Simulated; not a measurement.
System: zincblende CuI, space group F-43m, 2 atoms in the primitive cell; cubic a = 6.063 Å. A Hubbard U on Cu d is varied. Computed with an electronic-structure code: PBEsol, all-electron LAPW, no spin polarisation, no spin-orbit coupling, 8×8×8 k mesh in the self-consistent step.

### How will the gap change from U = 0 to 8 eV?

The gap goes from 1.01 eV at U = 0 eV to 2.14 eV at U = 8 eV. For each eV of U it grows by 0.19 eV at first and by 0.09 eV at the end.

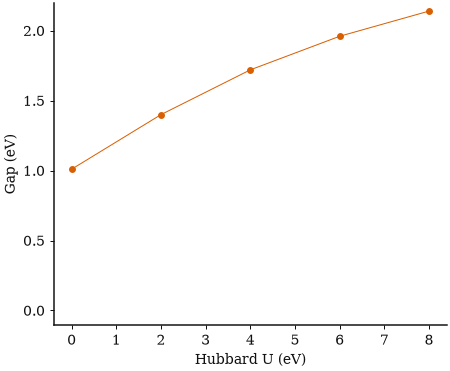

Band gap on the k mesh against U.

```csv
U (eV),gap (eV)
0,1.01
2,1.40
4,1.72
6,1.96
8,2.14
```

Spin-orbit coupling is left out, which matters for I. U is the effective U less J, on atomic orbitals that reach past the spheres. LDA, GGA and most meta-GGA functionals understate gaps. The size of a U depends on the program's projectors, so values don't carry over to other programs.

Run times: 5 timed runs behind this (inputs of 2 atoms) took 14 to 16 s of wall time each (median 15 s), on one thread of Intel Xeon Platinum 8488C (Sapphire Rapids). The hosts were shared, so the times are rough. The program was a development build.
